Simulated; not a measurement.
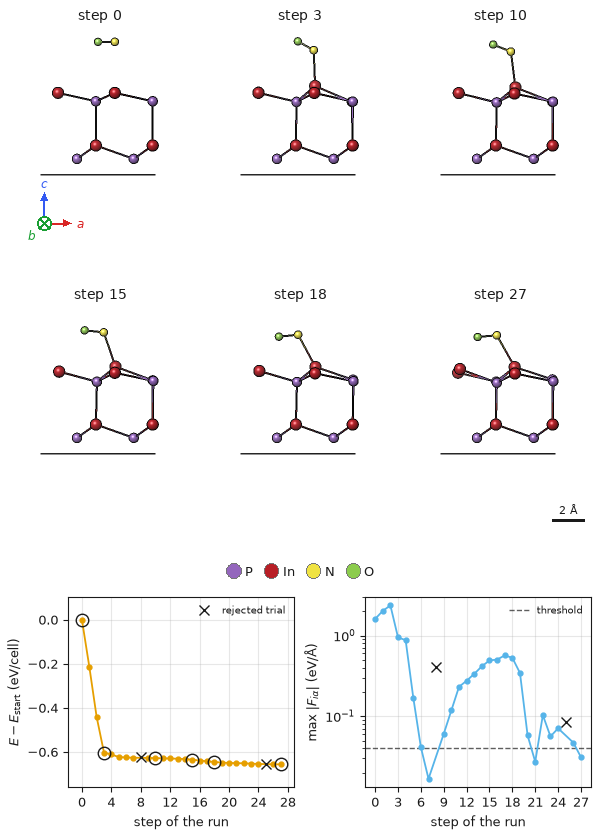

Frames of a constrained relaxation of a slab of composition In₈P₈NO (cut from the F-43m phase), marked on the history of the run. The picture is a ball-and-stick view of the cell of the calculation, outlined in the plane, without the vacuum (origin shifted), seen along the b axis.

Case: 1 NO a cell, flat, over a top In site. The slab is the (1 1 1) face of InP with NO on it. 8 atoms are held fixed.

Method: DFT PBE+D3(BJ), scalar-relativistic, plane waves, PAW. (plane-wave cutoff 420 eV; k-point mesh 2 × 2 × 1; occupations gaussian; smearing width 0.05 eV; collinear spin; dipole correction; atoms relaxed in a fixed cell; force threshold 0.04 eV/Å; at most 100 steps)

Q: What happens along the run?

A: The O atom moves most: 1.88 Å at 57° to the normal (−c side). Largest moves by element: O 1.88 Å, N 1.52 Å, In 0.31 Å, P 0.17 Å. The lattice vectors keep their values. Among the contacts that change: In–N 3.240 → 2.342 Å, In–P 2.809 → 2.652 Å, In–P 2.809 → 2.728 Å, In–P 2.465 → 2.546 Å. New near contacts form, among them: In–N (3.24 → 2.34 Å). Bond angles that change, for instance: In–P–In 102.5° → 114.0°, In–P–In 115.4° → 105.3°, In–P–In 102.5° → 112.6°. Over 25 accepted moves (27 points after the start) the energy falls by 0.656 eV per cell of the calculation. Largest force component left free by the constraints: 1.6 eV/Å at the start, 0.031 eV/Å at the end. The line search rejected the trial steps at points 8, 25 of the run, counted from 0. The forces were under the threshold at step 7 (counted from 0), but the run went on from there. From step 0 to 3: the N atom moves most (0.54 Å), energy −0.602 eV per cell of the calculation. From step 3 to 10: the O atom moves most (0.52 Å), energy −25.2 meV per cell of the calculation. From step 10 to 15: the O atom moves most (0.70 Å), energy −7.0 meV per cell of the calculation. From step 15 to 18: the O atom moves most (0.54 Å), energy −10.4 meV per cell of the calculation. From step 18 to 27: the O atom moves most (0.44 Å), energy −10.9 meV per cell of the calculation.

Limits of the set-up: the k-point mesh may be coarse for a cell with partly filled bands; the periodic images lie only 8.3 Å apart, so the values are limited by the cell's size.

The PBE+D3(BJ) relaxation behind this (18 atoms in its input) took 15 min (wall time) on 4 threads of Arm Neoverse V1, with a peak memory of 3.3 GiB. Command: `dft run input.yaml --threads 4 --pin off --max-ram 10240MiB --backend cpu --events-out ev --progress --plain --runs-dir out`. The host was shared, so the time is rough. The program was a development build.
